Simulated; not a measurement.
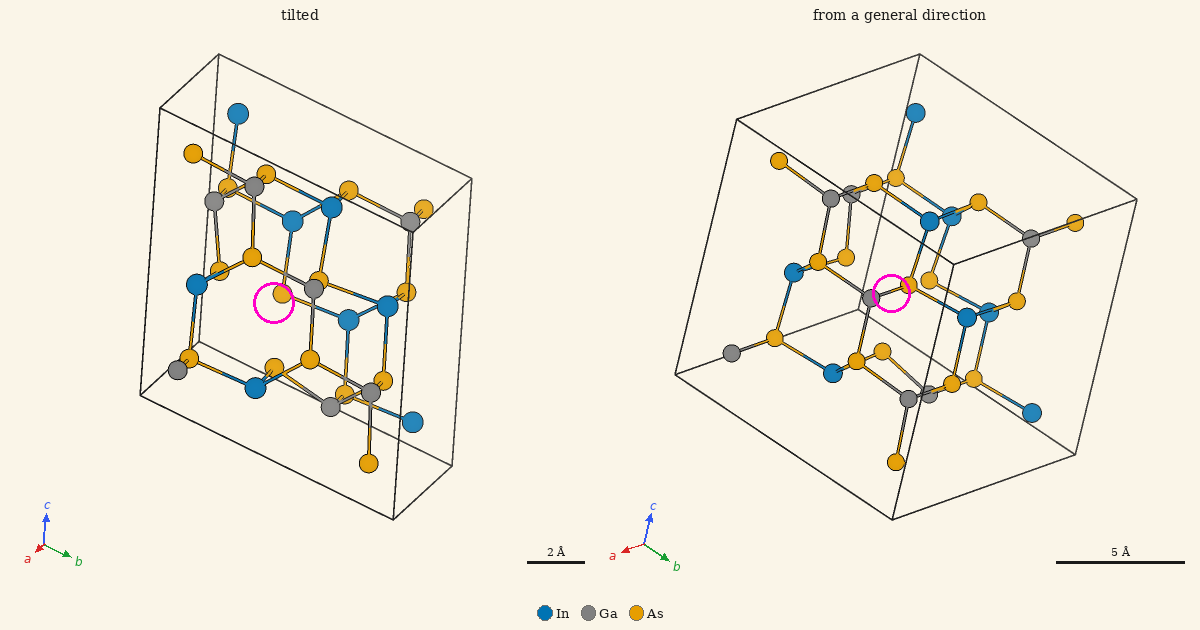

Ball-and-stick representation of a periodic structure, projected slightly off an axis and from a general direction. The supercell is outlined; an atom on or near a face, edge or corner is repeated at each equivalent position. The host is InGaAs2, in a cell of 32 sites, and the cell is neutral. A ring marks the defect's site.

Name the defect and give its surroundings.

A gallium vacancy. Around the empty site lie four As at about 2.3 Å.

The atoms were relaxed in the host's cell with DFT PBE, scalar-relativistic, plane waves, PAW.

The PBE relaxation behind this (31 atoms in its input) took 4.9 min on 4 threads of Arm Neoverse V2, with a peak memory of 4.4 GiB. The machine was shared, and the program was a development build.
